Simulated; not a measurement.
Take the following structure.

```
CELL_PARAMETERS angstrom
5.53700 0.00000 0.00000
0.00000 5.53700 0.00000
0.00000 0.00000 5.53700
ATOMIC_POSITIONS crystal
In 0.00000 0.00000 0.00000
P 0.50000 0.00000 0.00000
In 0.00000 0.50000 0.50000
P 0.50000 0.50000 0.50000
In 0.50000 0.00000 0.50000
P 0.00000 0.00000 0.50000
In 0.50000 0.50000 0.00000
P 0.00000 0.50000 0.00000
```

Say what kind of structure these coordinates give.

Answer. Formula: InP. It takes space group Fm-3m (No. 225) on a face-centred cubic lattice. Structure type: rock salt (NaCl type). Cell content: 4 In, 4 P, that is 4 formula units. Each In atom has six P in an octahedral arrangement at 2.77 Å around it. Each P is bonded to six In in an octahedral arrangement at 2.77 Å. The bonds build a three-dimensional framework.

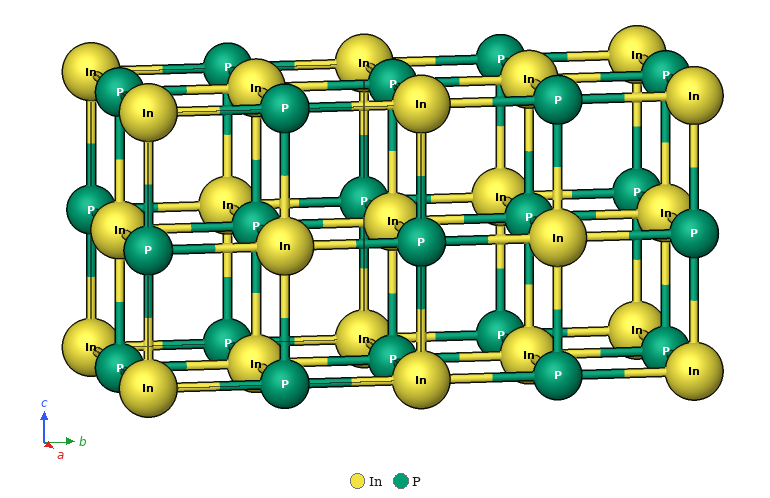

Ball-and-stick representation of a periodic structure, projected slightly off an axis. The structure is repeated 1×2×1 times; solid lines mark one conventional unit cell.

The structure comes from a structure as deposited in the Crystallography Open Database. A relaxation with DFT PBE, scalar-relativistic, plane waves, PAW gave the geometry drawn.

Timing: a run of the PBE cell relaxation behind this (2 atoms in its input) took 4.5 s of wall time on 2 threads of Intel Xeon 6975P-C (Granite Rapids), with a peak memory of 0.42 GiB. Command: `dft run input.yaml --threads 2 --pin off --max-ram 5120MiB --backend cpu --events-out ev --progress --plain --runs-dir out`. The host was shared, so the time is rough. The program was a development build.
